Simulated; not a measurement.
Run report: GdYV2O8, geometry relaxation (part 1 of 2)

- system: GdYV2O8 (I-4m2, 12 atoms in the cell)
- method: DFT PBEsol, scalar-relativistic, plane waves, PAW, spin-polarised

The structure derives from a Materials Project entry. Figures and captions count atoms from 1; the log counts them from 0 in places.

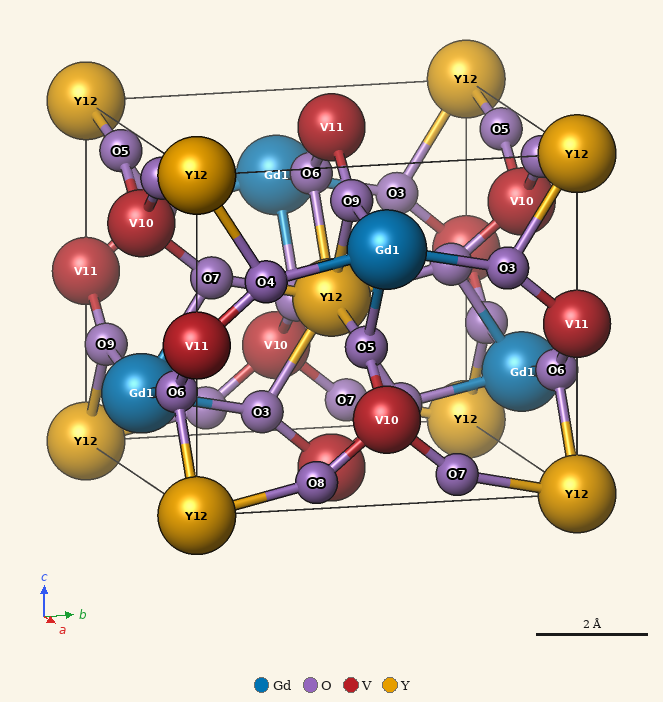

Fig. 1: The structure as given in the input (ball-and-stick view of the cell 2 times as large as that of the calculation, set on its symmetry axes, seen slightly off an axis; atoms are numbered from 1 in the order of the input). An atom can appear more than once, as a periodic image.

## Key numbers

```csv
quantity,value
outcome,converged
space group (tolerance 0.01 Å),I-4m2 (119)
electrons treated,103
free energy,−23296.8478 eV
Fermi energy,8.160 eV
gap on the k-point mesh,2.92 eV
net moment of the cell,7.00 μB
integrated absolute moment,7.03 μB
pressure,0.01 GPa
final volume,160.03 Å³
largest force (length of the vector) at the end,0.003 eV/Å
final cell,"a = 5.946 Å, b = 5.946 Å, c = 5.946 Å, α = 106.12°, β = 106.12°, γ = 116.41°"
hardware,"8 threads of Arm Neoverse V1, 24 GiB of memory available, shared host"
wall time,59 s (CPU time 7.5 min)
peak memory,1.1 GiB
```

## Remarks

The electronic state found may not be the lowest one. Semilocal DFT without U tends to delocalise the f electrons of such compounds and to underestimate the gap.

## Input file
```yaml
crystal:
  lattice:
    - [-3.5748638654, 3.5748638654, 3.1317702974]
    - [3.5748638654, -3.5748638654, 3.1317702974]
    - [3.5748638654, 3.5748638654, -3.1317702974]
  atoms:
    - { symbol: Gd, position: [0.25, 0.75, 0.5], spin: 7.49 }
    - { symbol: O, position: [0.9227233862, 0.6075872945, 0.6848639083] }
    - { symbol: O, position: [0.4929658122, 0.6755131178, 0.8174526944] }
    - { symbol: O, position: [0.8580604234, 0.6755131178, 0.1825473056] }
    - { symbol: O, position: [0.9227233862, 0.2378594779, 0.3151360917] }
    - { symbol: O, position: [0.3244868822, 0.1419395766, 0.8174526944] }
    - { symbol: O, position: [0.7621405221, 0.0772766138, 0.6848639083] }
    - { symbol: O, position: [0.3924127055, 0.0772766138, 0.3151360917] }
    - { symbol: O, position: [0.3244868822, 0.5070341878, 0.1825473056] }
    - { symbol: V, position: [0.75, 0.25, 0.5] }
    - { symbol: V, position: [0.5, 0.5, 0.0] }
    - { symbol: "Y", position: [0.0, 0.0, 0.0] }
basis:
  ecutwfc: 420
kpoints:
  mp_grid: { grid: [6, 6, 6] }
hamiltonian:
  xc: pbesol
scf:
  occupations: { method: gaussian, width: 0.02 }
  lower_state_search: "off"
output:
  forces: true
  stress: true
  eigenvalues: true
  populations: true
  hubbard: { sites: [{ species: Gd, l: f }] }
magnetization:
  spin_polarized: true
relax:
  adjacent_minimum: "off"
  f_tol: 0.005
  max_steps: 80
  cell: { stress_tol: 0.05 }
```

Run as:
```bash
dft run input.yaml --threads 8 --pin off --max-ram 14336MiB --backend cpu --events-out ev --progress --plain --runs-dir out
```

## Output
```
Gd: projections on atomic orbitals take those of the free atom [Kr 4d10] 4f7 5s2 5p6 5d1 6s2, of charge +0.00 (hamiltonian.pseudopotentials.projection_atoms); the dataset's partial waves leave at most 2.5e-4 of an orbital's norm unspanned inside its sphere
Engine: dft, aarch64-unknown-linux-gnu
Pseudopotentials: kind: paw
Pseudopotential: Gd, paw, valence charge 18, recommended cutoff 420 eV (normal), Gd.paw
Pseudopotential: O, paw, valence charge 6, recommended cutoff 420 eV (normal), O.paw
Pseudopotential: V, paw, valence charge 13, recommended cutoff 420 eV (normal), V.paw
Pseudopotential: Y, paw, valence charge 11, recommended cutoff 420 eV (normal), Y.paw
Functional definition: PBEsol
  exchange = pbesol_x
  correlation = pbesol_c
Crystal: 12 atoms, lattice volume = 160.092 Å³
Basis set: ecut = 420 eV, 3111 PW (Γ), exchange–correlation on 80×80×80 points (8 copies of the dense FFT grid, shifted against one another)
Bands: 68, of which v1, the nominal top of the filled ones, is band 52 counted from 1 (51 counted from 0)
Symmetry: 8 space group operations
Space group: I-4m2 (ITA 119), of the structure as read, at distance tolerance 5.4e-5 Å
Magnetic group: BNS 119.315 (UNI 975), of the structure as read, at distance tolerance 5.4e-5 Å
k-points: 30 of 216 (time reversal used)
Non-local potential: Gd, projectors of the file, l = 0: 3, l = 1: 2, l = 2: 2, l = 3: 3
Non-local potential: O, projectors of the file, l = 0: 2, l = 1: 2, l = 2: 1
Non-local potential: V, projectors of the file, l = 0: 3, l = 1: 2, l = 2: 3, l = 3: 1
Non-local potential: Y, projectors of the file, l = 0: 3, l = 1: 2, l = 2: 2, l = 3: 1
PAW form: soft (Blöchl's): semilocal exchange-correlation on the pseudo side does not see the compensation charge
PAW frozen core: Gd, regenerated for the run's functional, and the local potential with it (the file was generated under x = pbe(κ = 0.804, μ = 0.2195149727645171), c = pbe(β = 0.06672455060314922))
PAW frozen core: O, regenerated for the run's functional, and the local potential with it (the file was generated under x = pbe(κ = 0.804, μ = 0.2195149727645171), c = pbe(β = 0.06672455060314922))
PAW frozen core: V, regenerated for the run's functional, and the local potential with it (the file was generated under x = pbe(κ = 0.804, μ = 0.2195149727645171), c = pbe(β = 0.06672455060314922))
PAW frozen core: Y, regenerated for the run's functional, and the local potential with it (the file was generated under x = pbe(κ = 0.804, μ = 0.2195149727645171), c = pbe(β = 0.06672455060314922))
PAW one-centre angular grid: Gd, 590 points (default); XC on 64 Gauss nodes
PAW one-centre angular grid: O, 110 points (default); XC on 64 Gauss nodes
PAW one-centre angular grid: V, 590 points (default); XC on 64 Gauss nodes
PAW one-centre angular grid: Y, 590 points (default); XC on 64 Gauss nodes
Initial density: superposition of atomic densities (chi_scale 0.1, normalization cell, long waves kept (reshape's long-wave potential 0.01 eV rms))
Starting moments: Σ|m| = 7.49 μB on 1 of 12 sites
Initial wavefunctions: pseudopotential atomic-orbital guess
Functional: x = pbesol(κ = 0.804, μ = 0.12345679012345678), c = pbesol(β = 0.046)
SCF iter   1: F=—  HF=-23303.330428 eV  |F-HF|=—  |Δ(HF+E_count)|=         —  Δρ=3.81e-1 (↑1.31e-1 ↓3.81e-1)  dr2=5.11e2  dr2_m=2.80e1  M=1.078 μB ∫|m|=1.168 μB  β_m=0.02  ethr=3.10e-3  ⟨swp⟩=5.9  Hψ=13593  notcnv=0  defer=2
Mixer restart at iter 1: flushing history
preconditioner: auto → Kerker (q_TF=auto, 2.535 Å⁻¹)  [metal: Δε(μ)=0.002 eV  Ē_g=11.739 eV  σ=0.020 eV  W_gap=0.06  n_scr=46 (ndim 8)  ℏωp=26.7 eV  f_vac=0.000  D(μ)=19.28/eV (n_scr^D=272)]
spin=Collinear: Kerker preconditioning applied to the charge; magnetization (m = ρ↑ − ρ↓) channel mixes plain (no charge-response kernel on spin).
SCF iter   2: F=—  HF=-23295.355627 eV  |F-HF|=—  |Δ(HF+E_count)|=    7.97e0  Δρ=1.13e-1 (↑1.13e-1 ↓9.19e-2)  dr2=1.09e1  dr2_m=1.40e1  M=7.000 μB ∫|m|=7.018 μB  β_m=1.00  ethr=3.10e-3  ⟨swp⟩=2.5  Hψ=6673  notcnv=0  defer=471
preconditioner: auto → Resta (q_TF=auto, 2.535 Å⁻¹)  ε∞=6.3  [insulator: Δε(μ)=0.222 eV  Ē_g=11.651 eV  σ=0.020 eV  W_gap=1.00  n_scr=46 (ndim 8)  ℏωp=26.7 eV  f_vac=0.000  D(μ)=0.00/eV (n_scr^D=0)  ε∞_Penn≈6.3]
spin=Collinear: Resta preconditioning applied to the charge; magnetization (m = ρ↑ − ρ↓) channel mixes plain (no charge-response kernel on spin).
SCF iter   3: F=—  HF=-23295.064749 eV  |F-HF|=—  |Δ(HF+E_count)|=   2.91e-1  Δρ=1.35e-1 (↑4.93e-2 ↓1.35e-1)  dr2=7.37e1  dr2_m=2.91e0  M=5.874 μB ∫|m|=5.889 μB  β_m=0.07  ethr=3.10e-3  ⟨swp⟩=2.1  Hψ=8159  notcnv=0  defer=523
Mixer restart at iter 3: flushing history
SCF iter   4: F=—  HF=-23294.208889 eV  |F-HF|=—  |Δ(HF+E_count)|=   8.56e-1  Δρ=4.64e-2 (↑3.90e-2 ↓4.64e-2)  dr2=2.48e0  dr2_m=2.17e0  M=7.000 μB ∫|m|=7.055 μB  β_m=0.21  ethr=3.10e-3  ⟨swp⟩=2.7  Hψ=6988  notcnv=0  defer=523
Mixer restart at iter 4: flushing history
SCF iter   5: F=—  HF=-23294.115339 eV  |F-HF|=—  |Δ(HF+E_count)|=   9.35e-2  Δρ=3.85e-2 (↑3.24e-2 ↓3.85e-2)  dr2=2.25e0  dr2_m=1.39e0  M=7.000 μB ∫|m|=7.046 μB  β_m=0.34  ethr=2.40e-3  ⟨swp⟩=1.5  Hψ=4930  notcnv=0  defer=523
Mixer restart at iter 5: flushing history
SCF iter   6: F=—  HF=-23294.146551 eV  |F-HF|=—  |Δ(HF+E_count)|=   3.12e-2  Δρ=2.86e-2 (↑2.45e-2 ↓2.86e-2)  dr2=1.94e0  dr2_m=6.53e-1  M=7.000 μB ∫|m|=7.036 μB  β_m=0.57  ethr=2.18e-3  ⟨swp⟩=1.5  Hψ=4102  notcnv=0  defer=524
Mixer restart at iter 6: flushing history
SCF iter   7: F=—  HF=-23294.495452 eV  |F-HF|=—  |Δ(HF+E_count)|=   3.49e-1  Δρ=1.82e-2 (↑1.66e-2 ↓1.82e-2)  dr2=1.50e0  dr2_m=1.56e-1  M=7.000 μB ∫|m|=7.027 μB  β_m=0.99  ethr=1.88e-3  ⟨swp⟩=1.5  Hψ=3834  notcnv=0  defer=524
Mixer restart at iter 7: flushing history
SCF iter   8: F=—  HF=-23295.372180 eV  |F-HF|=—  |Δ(HF+E_count)|=   8.77e-1  Δρ=1.13e-2 (↑1.13e-2 ↓1.06e-2)  dr2=9.36e-1  dr2_m=5.53e-3  M=7.000 μB ∫|m|=7.020 μB  β_m=0.30  ethr=1.46e-3  ⟨swp⟩=1.9  Hψ=4678  notcnv=0  defer=525
Mixer restart at iter 8: flushing history
spin-set hold released at iteration 8 (site moments contracting): the magnetisation degrees of freedom join the quasi-Newton model from the next iteration; the mixer history was flushed
SCF iter   9: F=—  HF=-23296.109756 eV  |F-HF|=—  |Δ(HF+E_count)|=   7.38e-1  Δρ=8.75e-3 (↑8.75e-3 ↓8.37e-3)  dr2=5.85e-1  dr2_m=3.45e-3  M=7.000 μB ∫|m|=7.019 μB  β_m=0.65  ethr=9.08e-4  ⟨swp⟩=1.5  Hψ=3786  notcnv=0  defer=526
SCF iter  10: F=—  HF=-23296.837123 eV  |F-HF|=—  |Δ(HF+E_count)|=   7.27e-1  Δρ=2.34e-3 (↑2.34e-3 ↓1.90e-3)  dr2=3.82e-2  dr2_m=3.62e-4  M=7.000 μB ∫|m|=7.025 μB  β_m=0.82  ethr=5.68e-4  ⟨swp⟩=3.0  Hψ=7044  notcnv=0  defer=526
SCF iter  11: F=—  HF=-23296.845227 eV  |F-HF|=—  |Δ(HF+E_count)|=   8.10e-3  Δρ=1.11e-3 (↑1.09e-3 ↓1.11e-3)  dr2=1.21e-2  dr2_m=4.87e-5  M=7.000 μB ∫|m|=7.024 μB  β_m=0.86  ethr=3.70e-5  ⟨swp⟩=2.7  Hψ=6650  notcnv=0  defer=526
SCF iter  12: F=—  HF=-23296.850684 eV  |F-HF|=—  |Δ(HF+E_count)|=   5.46e-3  Δρ=1.98e-3 (↑1.98e-3 ↓1.94e-3)  dr2=2.88e-2  dr2_m=4.64e-6  M=7.000 μB ∫|m|=7.025 μB  β_m=0.62  ethr=1.17e-5  ⟨swp⟩=3.0  Hψ=7916  notcnv=0  defer=526
SCF iter  13: F=—  HF=-23296.847270 eV  |F-HF|=—  |Δ(HF+E_count)|=   3.41e-3  Δρ=2.19e-4 (↑2.16e-4 ↓2.19e-4)  dr2=4.88e-4  dr2_m=8.99e-7  M=7.000 μB ∫|m|=7.025 μB  β_m=0.65  ethr=1.17e-5  ⟨swp⟩=2.1  Hψ=7079  notcnv=0  defer=526
SCF iter  14: F=—  HF=-23296.847406 eV  |F-HF|=—  |Δ(HF+E_count)|=   1.36e-4  Δρ=1.96e-4 (↑1.96e-4 ↓1.56e-4)  dr2=2.46e-4  dr2_m=1.94e-6  M=7.000 μB ∫|m|=7.025 μB  β_m=0.72  ethr=4.74e-7  ⟨swp⟩=2.0  Hψ=6947  notcnv=0  defer=526
SCF iter  15: F=—  HF=-23296.847526 eV  |F-HF|=—  |Δ(HF+E_count)|=   1.19e-4  Δρ=4.21e-5 (↑4.21e-5 ↓3.96e-5)  dr2=1.41e-5  dr2_m=2.04e-8  M=7.000 μB ∫|m|=7.025 μB  β_m=0.78  ethr=2.39e-7  ⟨swp⟩=2.0  Hψ=6121  notcnv=0  defer=526
SCF iter  16: F=—  HF=-23296.847685 eV  |F-HF|=—  |Δ(HF+E_count)|=   1.59e-4  Δρ=6.11e-5 (↑5.96e-5 ↓6.11e-5)  dr2=2.74e-5  dr2_m=3.92e-9  M=7.000 μB ∫|m|=7.025 μB  β_m=0.78  ethr=1.37e-8  ⟨swp⟩=2.0  Hψ=6687  notcnv=0  defer=526
SCF iter  17: F=—  HF=-23296.847683 eV  |F-HF|=—  |Δ(HF+E_count)|=   2.01e-6  Δρ=9.34e-6 (↑8.86e-6 ↓9.34e-6)  dr2=6.65e-7  dr2_m=5.88e-9  M=7.000 μB ∫|m|=7.025 μB  β_m=0.89  ethr=1.37e-8  ⟨swp⟩=2.0  Hψ=6103  notcnv=0  defer=526
SCF iter  18: F=-23296.847683 eV  HF=-23296.847683 eV  |F-HF|=3.45e-8  |Δ(HF+E_count)|=   7.73e-7  Δρ=3.69e-6 (↑3.69e-6 ↓3.66e-6)  dr2=9.87e-8  dr2_m=1.77e-10  M=7.000 μB ∫|m|=7.025 μB  ethr=9.71e-11  ⟨swp⟩=11.1  Hψ=20154  notcnv=0
SCF 1 converged in 18 iterations: F = -23296.847683 eV  dr2 = 9.87e-8
  greatest PAW one-centre occupation: 1.000 electrons in one spin orbital (limit 2), on the V atom at site 9 (counted from 0), in its partial waves of l = 0
relax step   1: F+E_penalty+E_count = -23296.84768335 eV  Δ(F+E_penalty+E_count) = +0.000e0 eV  max|allowed force component| = 8.172e-3 eV/Å  Δτ_max = 0.0000 Å  P = -0.002 GPa  Ω = 160.092 Å³  (18 SCF iters, dr2 threshold 1.00e-7 eV, accepted)
Crystal: 12 atoms, lattice volume = 160.088 Å³
Initial density: handed on by an earlier stage of this run
Starting moments: Σ|m| = 7.49 μB on 1 of 12 sites; this step starts from the density that it was given
Initial wavefunctions: those handed on with the density
iter 1 solved again at ethr=9.80e-9 eV; its pass at ethr=3.10e-3 eV (dr2=1.01e-5 eV) is discarded
SCF iter   1: F=—  HF=-23296.847757 eV  |F-HF|=—  |Δ(HF+E_count)|=         —  Δρ=6.61e-5 (↑6.06e-5 ↓6.61e-5)  dr2=1.33e-5  dr2_m=2.99e-6  M=7.000 μB ∫|m|=7.025 μB  β_m=0.30  ethr=9.80e-9  ⟨swp⟩=3.2  Hψ=18660  notcnv=0
preconditioner: auto → Resta (q_TF=auto, 2.535 Å⁻¹)  ε∞=5.9  [insulator: Δε(μ)=2.922 eV  Ē_g=12.133 eV  σ=0.020 eV  W_gap=1.00  n_scr=46 (ndim 8)  ℏωp=26.7 eV  f_vac=0.083  D(μ)=0.00/eV (n_scr^D=0)  ε∞_Penn≈5.9]
spin=Collinear: Resta preconditioning applied to the charge; magnetization (m = ρ↑ − ρ↓) channel mixes plain (no charge-response kernel on spin).
SCF iter   2: F=—  HF=-23296.847767 eV  |F-HF|=—  |Δ(HF+E_count)|=   9.71e-6  Δρ=4.83e-5 (↑4.34e-5 ↓4.83e-5)  dr2=6.54e-6  dr2_m=1.57e-6  M=7.000 μB ∫|m|=7.025 μB  β_m=0.55  ethr=9.80e-9  ⟨swp⟩=1.0  Hψ=4080  notcnv=0
SCF iter   3: F=—  HF=-23296.847765 eV  |F-HF|=—  |Δ(HF+E_count)|=   1.92e-6  Δρ=3.24e-5 (↑3.10e-5 ↓3.24e-5)  dr2=6.62e-6  dr2_m=1.78e-7  M=7.000 μB ∫|m|=7.025 μB  β_m=0.49  ethr=6.35e-9  ⟨swp⟩=2.4  Hψ=6653  notcnv=0
SCF iter   4: F=—  HF=-23296.847764 eV  |F-HF|=—  |Δ(HF+E_count)|=   9.20e-7  Δρ=4.30e-6 (↑4.30e-6 ↓3.79e-6)  dr2=5.80e-8  dr2_m=5.63e-9  M=7.000 μB ∫|m|=7.025 μB  β_m=0.75  ethr=6.35e-9  ⟨swp⟩=2.1  Hψ=6653  notcnv=0
SCF iter   5: F=—  HF=-23296.847764 eV  |F-HF|=—  |Δ(HF+E_count)|=   1.72e-8  Δρ=1.15e-6 (↑1.15e-6 ↓9.15e-7)  dr2=5.84e-9  dr2_m=1.99e-10  M=7.000 μB ∫|m|=7.025 μB  β_m=0.69  ethr=5.63e-11  ⟨swp⟩=2.0  Hψ=6970  notcnv=0
SCF iter   6: F=-23296.847764 eV  HF=-23296.847764 eV  |F-HF|=7.71e-10  |Δ(HF+E_count)|=  6.69e-10  Δρ=4.86e-7 (↑4.86e-7 ↓3.84e-7)  dr2=1.25e-9  dr2_m=3.24e-11  M=7.000 μB ∫|m|=7.025 μB  ethr=4.05e-12  ⟨swp⟩=8.0  Hψ=17945  notcnv=0
SCF 2 converged in 6 iterations: F = -23296.847764 eV  dr2 = 1.25e-9
relax step   2: F+E_penalty+E_count = -23296.84776386 eV  Δ(F+E_penalty+E_count) = -8.050e-5 eV  max|allowed force component| = 5.060e-3 eV/Å  Δτ_max = 0.0009 Å  P = -0.014 GPa  Ω = 160.088 Å³  energy of the carried Pulay correction = +1.613e-5 eV  (6 SCF iters, dr2 threshold 4.17e-9 eV, accepted)
Crystal: 12 atoms, lattice volume = 160.033 Å³
iter 1 solved again at ethr=7.49e-9 eV; its pass at ethr=3.10e-3 eV (dr2=7.72e-6 eV) is discarded
SCF iter   1: F=—  HF=-23296.847991 eV  |F-HF|=—  |Δ(HF+E_count)|=         —  Δρ=4.36e-5 (↑4.24e-5 ↓4.36e-5)  dr2=7.91e-6  dr2_m=9.63e-7  M=7.000 μB ∫|m|=7.025 μB  β_m=0.30  ethr=7.49e-9  ⟨swp⟩=2.5  Hψ=14848  notcnv=0
preconditioner: auto → Resta (q_TF=auto, 2.535 Å⁻¹)  ε∞=5.9  [insulator: Δε(μ)=2.921 eV  Ē_g=12.134 eV  σ=0.020 eV  W_gap=1.00  n_scr=46 (ndim 8)  ℏωp=26.7 eV  f_vac=0.083  D(μ)=0.00/eV (n_scr^D=0)  ε∞_Penn≈5.9]
spin=Collinear: Resta preconditioning applied to the charge; magnetization (m = ρ↑ − ρ↓) channel mixes plain (no charge-response kernel on spin).
SCF iter   2: F=—  HF=-23296.847991 eV  |F-HF|=—  |Δ(HF+E_count)|=   5.13e-7  Δρ=2.94e-5 (↑2.85e-5 ↓2.94e-5)  dr2=2.34e-6  dr2_m=5.14e-7  M=7.000 μB ∫|m|=7.025 μB  β_m=0.38  ethr=7.49e-9  ⟨swp⟩=1.0  Hψ=4080  notcnv=0
SCF iter   3: F=—  HF=-23296.847991 eV  |F-HF|=—  |Δ(HF+E_count)|=   7.10e-8  Δρ=1.99e-5 (↑1.88e-5 ↓1.99e-5)  dr2=1.24e-6  dr2_m=2.28e-7  M=7.000 μB ∫|m|=7.025 μB  β_m=0.66  ethr=2.27e-9  ⟨swp⟩=1.0  Hψ=4080  notcnv=0
SCF iter   4: F=—  HF=-23296.847991 eV  |F-HF|=—  |Δ(HF+E_count)|=   5.45e-8  Δρ=3.14e-6 (↑3.03e-6 ↓3.14e-6)  dr2=5.49e-8  dr2_m=3.87e-10  M=7.000 μB ∫|m|=7.025 μB  β_m=0.74  ethr=1.20e-9  ⟨swp⟩=2.0  Hψ=6368  notcnv=0
SCF iter   5: F=—  HF=-23296.847991 eV  |F-HF|=—  |Δ(HF+E_count)|=   8.65e-9  Δρ=1.76e-6 (↑1.76e-6 ↓1.46e-6)  dr2=1.62e-8  dr2_m=2.38e-10  M=7.000 μB ∫|m|=7.025 μB  β_m=0.66  ethr=5.33e-11  ⟨swp⟩=2.0  Hψ=6994  notcnv=0
SCF iter   6: F=—  HF=-23296.847991 eV  |F-HF|=—  |Δ(HF+E_count)|=  2.18e-10  Δρ=1.07e-6 (↑1.07e-6 ↓1.04e-6)  dr2=7.65e-9  dr2_m=3.29e-11  M=7.000 μB ∫|m|=7.025 μB  β_m=0.57  ethr=1.57e-11  ⟨swp⟩=2.5  Hψ=6670  notcnv=0
SCF iter   7: F=-23296.847991 eV  HF=-23296.847991 eV  |F-HF|=3.57e-10  |Δ(HF+E_count)|=  2.26e-10  Δρ=3.92e-7 (↑3.92e-7 ↓3.86e-7)  dr2=1.08e-9  dr2_m=6.55e-12  M=7.000 μB ∫|m|=7.025 μB  ethr=1.55e-12  ⟨swp⟩=4.8  Hψ=15749  notcnv=0
SCF 3 converged in 7 iterations: F = -23296.847991 eV  dr2 = 1.08e-9
relax step   3: F+E_penalty+E_count = -23296.84799085 eV  Δ(F+E_penalty+E_count) = -2.270e-4 eV  max|allowed force component| = 2.151e-3 eV/Å  Δτ_max = 0.0007 Å  P = +0.017 GPa  Ω = 160.033 Å³  energy of the carried Pulay correction = +2.299e-4 eV  (7 SCF iters, dr2 threshold 1.60e-9 eV, accepted)
Initial wavefunctions: pseudopotential atomic-orbital guess (no wavefunctions were taken with the density)
iter 1 solved again at ethr=8.91e-8 eV; its pass at ethr=3.10e-3 eV (dr2=9.18e-5 eV) is discarded
SCF iter   1: F=—  HF=-23296.847848 eV  |F-HF|=—  |Δ(HF+E_count)|=         —  Δρ=2.78e-6 (↑2.73e-6 ↓2.78e-6)  dr2=5.85e-9  dr2_m=1.01e-10  M=7.000 μB ∫|m|=7.025 μB  β_m=0.30  ethr=8.91e-8  ⟨swp⟩=3.6  Hψ=27113  notcnv=0
eigensolver tolerance schedule: the retry pair's looser diagonalisation over-reported the residual by 15686.08 of it (diagonalisation noise at 0.82 of the residual, at the tolerance the schedule requests for it); recorded, not acted on — ethr = c·dr2/N_el stays at c = 1.0e-1
spin=Collinear: Resta preconditioning applied to the charge; magnetization (m = ρ↑ − ρ↓) channel mixes plain (no charge-response kernel on spin).
SCF iter   2: F=—  HF=-23296.847844 eV  |F-HF|=—  |Δ(HF+E_count)|=   4.00e-6  Δρ=1.86e-6 (↑1.86e-6 ↓1.85e-6)  dr2=2.75e-9  dr2_m=1.66e-11  M=7.000 μB ∫|m|=7.025 μB  β_m=0.46  ethr=5.68e-12  ⟨swp⟩=4.0  Hψ=11073  notcnv=0
SCF iter   3: F=—  HF=-23296.847844 eV  |F-HF|=—  |Δ(HF+E_count)|=   2.75e-8  Δρ=1.03e-6 (↑1.03e-6 ↓1.02e-6)  dr2=9.19e-10  dr2_m=5.81e-12  M=7.000 μB ∫|m|=7.025 μB  β_m=0.61  ethr=2.67e-12  ⟨swp⟩=2.0  Hψ=6182  notcnv=0
SCF iter   4: F=—  HF=-23296.847844 eV  |F-HF|=—  |Δ(HF+E_count)|=   1.10e-8  Δρ=3.91e-7 (↑3.91e-7 ↓3.90e-7)  dr2=6.73e-10  dr2_m=5.23e-13  M=7.000 μB ∫|m|=7.025 μB  β_m=0.54  ethr=1.00e-12  ⟨swp⟩=2.1  Hψ=6257  notcnv=0
SCF iter   5: F=-23296.847844 eV  HF=-23296.847844 eV  |F-HF|=7.28e-12  |Δ(HF+E_count)|=  6.48e-10  Δρ=7.51e-8 (↑7.17e-8 ↓7.51e-8)  dr2=3.22e-11  dr2_m=1.62e-13  M=7.000 μB ∫|m|=7.025 μB  ethr=1.00e-12  ⟨swp⟩=3.0  Hψ=13743  notcnv=0
SCF 4 converged in 5 iterations: F = -23296.847844 eV  dr2 = 3.22e-11
relax step   4: F+E_penalty+E_count = -23296.84784446 eV  Δ(F+E_penalty+E_count) = +1.464e-4 eV  max|allowed force component| = 2.154e-3 eV/Å  Δτ_max = 0.0000 Å  P = +0.015 GPa  Ω = 160.033 Å³  stress off target by 2.01e-2 GPa  SCF on the basis re-selected at this cell (its energy is not comparable with the rows above)  (5 SCF iters)
```
